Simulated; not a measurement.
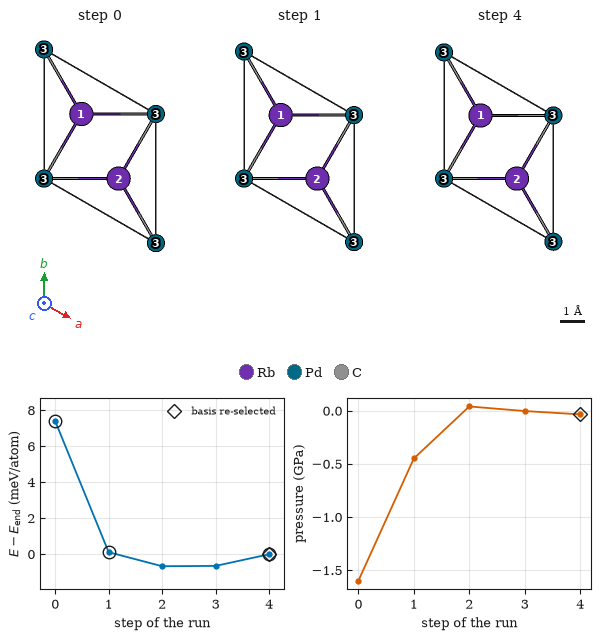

Frames of a relaxation of solid Rb2PdC2 (built on the database structure type), marked on the history of the run. Style: ball-and-stick. Shown: the cell of the calculation, along the c axis.

These are results of DFT, PBEsol, plane waves, PAW, not measurements. (plane-wave cutoff 420 eV; k-point mesh 6 × 6 × 4; occupations fermi dirac; smearing width 0.02 eV; no spin polarisation; cell and atoms relaxed; force threshold 0.005 eV/Å)

Question: What happens along the run?

Answer: Over 3 accepted moves (4 points after the start) the energy falls by 7.4 meV per atom. The largest force component goes from 0.31 to 0.0027 eV/Å. Pressure: −1.60 GPa at the start and −0.03 GPa at the end. At 1 point the geometry stayed and the basis and grid were re-selected for the new cell (energy shift of 0.6 meV per atom at most each time). The largest moves relative to the cell, 0.006 Å, are those of C atoms. Largest moves by element: C 0.006 Å, Rb 0.001 Å. Pd stays in place. The drawn cell changes as follows: a = b 5.456 → 5.332 Å (−2.3 %), c 5.295 → 5.243 Å (−1.0 %); the volume changes by −5.4 %. Some distances before and after: C–Rb 3.195 → 3.123 Å, Pd–Rb 3.479 → 3.407 Å, C–Rb 3.631 → 3.564 Å, C–Pd 2.012 → 1.987 Å. The space group stays P-3m1 (No. 164). Energy changes below include the shifts from bases selected anew. From step 0 to 1: volume −4.0 %, energy −7.3 meV per atom. From step 1 to 4: volume −1.5 %, energy −0.1 meV per atom.

The PBEsol relaxation behind this (5 atoms in its input) took 4 s of wall time on 4 threads of Intel Xeon Platinum 8488C (Sapphire Rapids), with a peak memory of 0.55 GiB. Launch command: `dft run input.yaml --threads 4 --pin off --max-ram 5529MiB --backend cpu --events-out ev --progress --plain --runs-dir out`. The host was shared, and the program was a development build.
